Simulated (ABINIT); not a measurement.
## Hubbard response calculation of AlNi (part 1 of 4)

AlNi (2 atoms in the cell), computed with Kohn-Sham DFT of a periodic cell, LDA, DFT+U, JTH PAW LDA v2.0, spin-polarised (ABINIT 10.8.3).

The structure derives from an entry of the Crystallography Open Database.

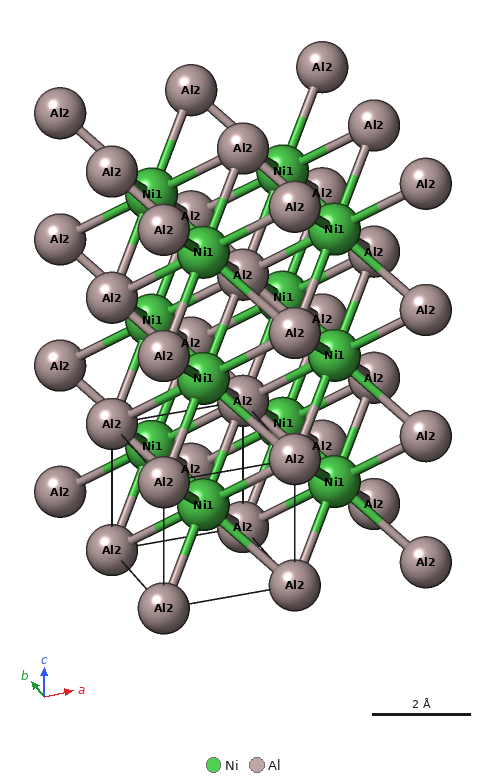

*The input geometry (ball-and-stick view of the cell of the calculation, repeated 2 × 2 × 3, seen at an oblique angle; atoms are numbered from 1 in the order of the input). An atom can appear more than once, as a periodic image.*

Key numbers

```json
{"quantity": "outcome", "value": "converged"}
{"quantity": "space group (tolerance 0.01 Å)", "value": "Pm-3m (221)"}
{"quantity": "electrons treated", "value": "21"}
{"quantity": "free energy", "value": "−4709.1721 eV"}
{"quantity": "Fermi energy", "value": "11.146 eV"}
{"quantity": "gap on the k-point mesh", "value": "none (metallic)"}
{"quantity": "net moment of the cell", "value": "0.00 μB"}
{"quantity": "pressure", "value": "−9.56 GPa"}
{"quantity": "largest force (length of the vector)", "value": "under 0.001 eV/Å"}
{"quantity": "hardware", "value": "1 thread of Arm Neoverse V1, 112 GiB of memory available, shared host"}
{"quantity": "wall time", "value": "3.4 min"}
{"quantity": "peak memory", "value": "0.14 GiB"}
```

Remarks

Points of doubt noted for this run: cell small for linear response; moments collapsed. The k-point mesh may be coarse for a cell of this size, so the results may not be converged.

The input
```
# Datasets
ndtset 4

# Pseudopotentials
pp_dirpath "./"
pseudos "Ni.LDA_PW-JTH.xml, Al.LDA_PW-JTH.xml"

# Structure
acell 3*1.0 Angstrom
rprim
     2.8810000000     0.0000000000     0.0000000000
     0.0000000000     2.8810000000     0.0000000000
     0.0000000000     0.0000000000     2.8810000000
ntypat 2
znucl 28 13
natom 2
typat 1 2
xred
            1/2            1/2            1/2
            0.0            0.0            0.0

# Plane-wave basis
ecut 41.0
pawecutdg 63.0

# k points
kptopt 2
ngkpt 4 4 4
nshiftk 1
shiftk 0.0 0.0 0.0

# Exchange and correlation
ixc 7

# Bands and occupations
nband 15
occopt 3
tsmear 0.1 eV

# Spin
nsppol 2
spinat
     0.0000000000     0.0000000000     1.0000000000
     0.0000000000     0.0000000000     0.0000000000
nsym 1

# DFT+U
usepawu 1
lpawu 2 -1
upawu 4.0 0.0 eV
jpawu 0.0 0.0 eV
dmatpuopt 2

# SCF cycle
nstep 120
tolvrs 1.0e-9

# Output
prteig 0
prtebands 0
prtden 0
prtwf 0

# Linear response
irdwfk 1
macro_uj 1
pawujat 1
pawujv1 -0.15 eV
pawujv2 -0.05 eV
pawujv3 0.05 eV
pawujv4 0.15 eV
```

File gs.abi
```
# Pseudopotentials
pp_dirpath "./"
pseudos "Ni.LDA_PW-JTH.xml, Al.LDA_PW-JTH.xml"

# Structure
acell 3*1.0 Angstrom
rprim
     2.8810000000     0.0000000000     0.0000000000
     0.0000000000     2.8810000000     0.0000000000
     0.0000000000     0.0000000000     2.8810000000
ntypat 2
znucl 28 13
natom 2
typat 1 2
xred
            1/2            1/2            1/2
            0.0            0.0            0.0

# Plane-wave basis
ecut 41.0
pawecutdg 63.0

# k points
kptopt 2
ngkpt 4 4 4
nshiftk 1
shiftk 0.0 0.0 0.0

# Exchange and correlation
ixc 7

# Bands and occupations
nband 15
occopt 3
tsmear 0.1 eV

# Spin
nsppol 2
spinat
     0.0000000000     0.0000000000     1.0000000000
     0.0000000000     0.0000000000     0.0000000000
nsym 1

# DFT+U
usepawu 1
lpawu 2 -1
upawu 4.0 0.0 eV
jpawu 0.0 0.0 eV
dmatpuopt 2

# SCF cycle
nstep 120
tolvrs 1.0e-9

# Output
prteig 0
prtebands 0
prtden 0
```

Run as:
```bash
abinit gs.abi > log 2>&1
ln -s gso_WFK runi_DS1_WFK
ln -s gso_WFK runi_DS2_WFK
ln -s gso_WFK runi_DS3_WFK
ln -s gso_WFK runi_DS4_WFK
abinit run.abi > log 2>&1
lruj runo_DS1_LRUJ.nc runo_DS2_LRUJ.nc runo_DS3_LRUJ.nc runo_DS4_LRUJ.nc > lruj.log 2>&1
```

What the program printed
```
.Version 10.8.3 of ABINIT
 DATASET    1 : space group P1 (#  1); Bravais aP (primitive triclinic)
================================================================================
 Values of the parameters that define the memory need for DATASET  1.
     intxc =       0    ionmov =       0      iscf =      17    lmnmax =      18
     lnmax =       6     mgfft =      32  mpssoang =       3    mqgrid =    3001
     natom =       2  nloc_mem =       2    nspden =       2   nspinor =       1
    nsppol =       2      nsym =       1    n1xccc =       1    ntypat =       2
    occopt =       3   xclevel =       1
       mpw =        2040          nfft =       32768          nkpt =          36
 PAW method is used; the additional fine FFT grid is defined by:
   mgfftf=        40    nfftf =     64000
================================================================================
================================================================================

 DATASET    2 : space group P1 (#  1); Bravais aP (primitive triclinic)
================================================================================
 Values of the parameters that define the memory need for DATASET  2.
     intxc =       0    ionmov =       0      iscf =      17    lmnmax =      18
     lnmax =       6     mgfft =      32  mpssoang =       3    mqgrid =    3001
     natom =       2  nloc_mem =       2    nspden =       2   nspinor =       1
    nsppol =       2      nsym =       1    n1xccc =       1    ntypat =       2
    occopt =       3   xclevel =       1
       mpw =        2040          nfft =       32768          nkpt =          36
 PAW method is used; the additional fine FFT grid is defined by:
   mgfftf=        40    nfftf =     64000
================================================================================
================================================================================

 DATASET    3 : space group P1 (#  1); Bravais aP (primitive triclinic)
================================================================================
 Values of the parameters that define the memory need for DATASET  3.
     intxc =       0    ionmov =       0      iscf =      17    lmnmax =      18
     lnmax =       6     mgfft =      32  mpssoang =       3    mqgrid =    3001
     natom =       2  nloc_mem =       2    nspden =       2   nspinor =       1
    nsppol =       2      nsym =       1    n1xccc =       1    ntypat =       2
    occopt =       3   xclevel =       1
       mpw =        2040          nfft =       32768          nkpt =          36
 PAW method is used; the additional fine FFT grid is defined by:
   mgfftf=        40    nfftf =     64000
================================================================================
================================================================================

 DATASET    4 : space group P1 (#  1); Bravais aP (primitive triclinic)
================================================================================
 Values of the parameters that define the memory need for DATASET  4.
     intxc =       0    ionmov =       0      iscf =      17    lmnmax =      18
     lnmax =       6     mgfft =      32  mpssoang =       3    mqgrid =    3001
     natom =       2  nloc_mem =       2    nspden =       2   nspinor =       1
    nsppol =       2      nsym =       1    n1xccc =       1    ntypat =       2
    occopt =       3   xclevel =       1
       mpw =        2040          nfft =       32768          nkpt =          36
 PAW method is used; the additional fine FFT grid is defined by:
   mgfftf=        40    nfftf =     64000
================================================================================
================================================================================

--------------------------------------------------------------------------------
------------- Echo of variables that govern the present computation ------------
--------------------------------------------------------------------------------
 -outvars: echo values of preprocessed input variables --------
            acell      1.8897261259E+00  1.8897261259E+00  1.8897261259E+00 Bohr
              amu      5.86900000E+01  2.69815390E+01
         atvshift1      -0.00551   -0.00551   -0.00551   -0.00551   -0.00551
                        -0.00551   -0.00551   -0.00551   -0.00551   -0.00551
                         0.00000    0.00000    0.00000    0.00000    0.00000
                         0.00000    0.00000    0.00000    0.00000    0.00000
         atvshift2      -0.00184   -0.00184   -0.00184   -0.00184   -0.00184
                        -0.00184   -0.00184   -0.00184   -0.00184   -0.00184
                         0.00000    0.00000    0.00000    0.00000    0.00000
                         0.00000    0.00000    0.00000    0.00000    0.00000
         atvshift3       0.00184    0.00184    0.00184    0.00184    0.00184
                         0.00184    0.00184    0.00184    0.00184    0.00184
                         0.00000    0.00000    0.00000    0.00000    0.00000
                         0.00000    0.00000    0.00000    0.00000    0.00000
         atvshift4       0.00551    0.00551    0.00551    0.00551    0.00551
                         0.00551    0.00551    0.00551    0.00551    0.00551
                         0.00000    0.00000    0.00000    0.00000    0.00000
                         0.00000    0.00000    0.00000    0.00000    0.00000
           diemix      4.50000000E-01
             ecut      4.10000000E+01 Hartree
           irdwfk           1
              ixc           7
           jdtset        1    2    3    4
           kptopt           2
         kptrlatt        4    0    0      0    4    0      0    0    4
          kptrlen      2.17772039E+01
            lpawu           2      -1
         macro_uj        1
            natom           2
            nband          15
        natvshift        5
           ndtset           4
            ngfft          32      32      32
          ngfftdg          40      40      40
             nkpt          36
           nspden           2
           nsppol           2
            nstep         120
             nsym           1
           ntypat           2
           occopt           3
        pawecutdg      6.30000000E+01 Hartree
           pawujv1    -5.5123983263E-03 Hartree
           pawujv2    -1.8374661088E-03 Hartree
           pawujv3     1.8374661088E-03 Hartree
           pawujv4     5.5123983263E-03 Hartree
           prtden           0
        prtebands           0
           prteig           0
            prtwf           0
            rprim      2.8810000000E+00  0.0000000000E+00  0.0000000000E+00
                       0.0000000000E+00  2.8810000000E+00  0.0000000000E+00
                       0.0000000000E+00  0.0000000000E+00  2.8810000000E+00
          spgroup           1
           spinat      0.0000000000E+00  0.0000000000E+00  1.0000000000E+00
                       0.0000000000E+00  0.0000000000E+00  0.0000000000E+00
           tolvrs      1.00000000E-09
           tsmear      3.67493222E-03 Hartree
            typat      1  2
            upawu      1.46997289E-01  0.00000000E+00 Hartree
          usepawu           1
           useylm           1
           xangst      1.4405000000E+00  1.4405000000E+00  1.4405000000E+00
                       0.0000000000E+00  0.0000000000E+00  0.0000000000E+00
            xcart      2.7221504844E+00  2.7221504844E+00  2.7221504844E+00
                       0.0000000000E+00  0.0000000000E+00  0.0000000000E+00
             xred      5.0000000000E-01  5.0000000000E-01  5.0000000000E-01
                       0.0000000000E+00  0.0000000000E+00  0.0000000000E+00
            znucl       28.00000   13.00000

================================================================================

 chkinp: Checking input parameters for consistency, jdtset=   1.

 chkinp: Checking input parameters for consistency, jdtset=   2.

 chkinp: Checking input parameters for consistency, jdtset=   3.

 chkinp: Checking input parameters for consistency, jdtset=   4.

================================================================================
== DATASET  1 ==================================================================

--- !DatasetInfo
iteration_state: {dtset: 1, }
dimensions: {natom: 2, nkpt: 36, mband: 15, nsppol: 2, nspinor: 1, nspden: 2, mpw: 2040, }
cutoff_energies: {ecut:  41.0, pawecutdg:  63.0, }
electrons: {nelect:   2.10000000E+01, charge:   0.00000000E+00, occopt:   3.00000000E+00, tsmear:   3.67493222E-03, }
meta: {optdriver: 0, ionmov: 0, optcell: 0, iscf: 17, paral_kgb: 0, }
...

 Exchange-correlation functional for the present dataset will be:
  LDA: Perdew-Wang 92 LSD fit to Ceperley-Alder data - ixc=7
  J.P.Perdew and Y.Wang, PRB 45, 13244 (1992)

 Real(R)+Recip(G) space primitive vectors, cartesian coordinates (Bohr,Bohr^-1):
 R(1)=  5.4443010  0.0000000  0.0000000  G(1)=  0.1836783  0.0000000  0.0000000
 R(2)=  0.0000000  5.4443010  0.0000000  G(2)=  0.0000000  0.1836783  0.0000000
 R(3)=  0.0000000  0.0000000  5.4443010  G(3)=  0.0000000  0.0000000  0.1836783
 Unit cell volume ucvol=  1.6137133E+02 bohr^3
 Angles (23,13,12)=  9.00000000E+01  9.00000000E+01  9.00000000E+01 degrees

 Coarse grid specifications (used for wave-functions):

 getcut: wavevector=  0.0000  0.0000  0.0000  ngfft=  32  32  32
         ecut(hartree)=     41.000   => boxcut(ratio)=   2.03916

 Fine grid specifications (used for densities):

 getcut: wavevector=  0.0000  0.0000  0.0000  ngfft=  40  40  40
         ecut(hartree)=     63.000   => boxcut(ratio)=   2.05628

--- Pseudopotential description ------------------------------------------------
- pspini: atom type   1  psp file is ./Ni.LDA_PW-JTH.xml
 Pseudopotential format is: paw10
 basis_size (lnmax)=  6 (lmn_size= 18), orbitals=   0   0   1   1   2   2
 Spheres core radius: rc_sph= 1.81432190
 Shapefunction is SIN type: shapef(r)=[sin(pi*r/rshp)/(pi*r/rshp)]**2
 Radius for shape functions =  1.60094920
 Compensation charge density is not taken into account in XC energy/potential

- pspini: atom type   2  psp file is ./Al.LDA_PW-JTH.xml
 Pseudopotential format is: paw10
 basis_size (lnmax)=  4 (lmn_size=  8), orbitals=   0   0   1   1
 Spheres core radius: rc_sph= 1.90363307
 Shapefunction is SIN type: shapef(r)=[sin(pi*r/rshp)/(pi*r/rshp)]**2
 Radius for shape functions =  1.60786206
 Compensation charge density is not taken into account in XC energy/potential

   3.60843340E+02                                ecore*ucvol(ha*bohr**3)
--------------------------------------------------------------------------------

-inwffil : will read wavefunctions from disk file runi_DS1_WFK

 ******************************************
 DFT+U Method used: FLL
 ******************************************

================================================================================

--- !BeginCycle
iteration_state: {dtset: 1, }
solver: {iscf: 17, nstep: 120, nline: 4, wfoptalg: 10, }
tolerances: {tolvrs: 1.00E-09, }
...
```
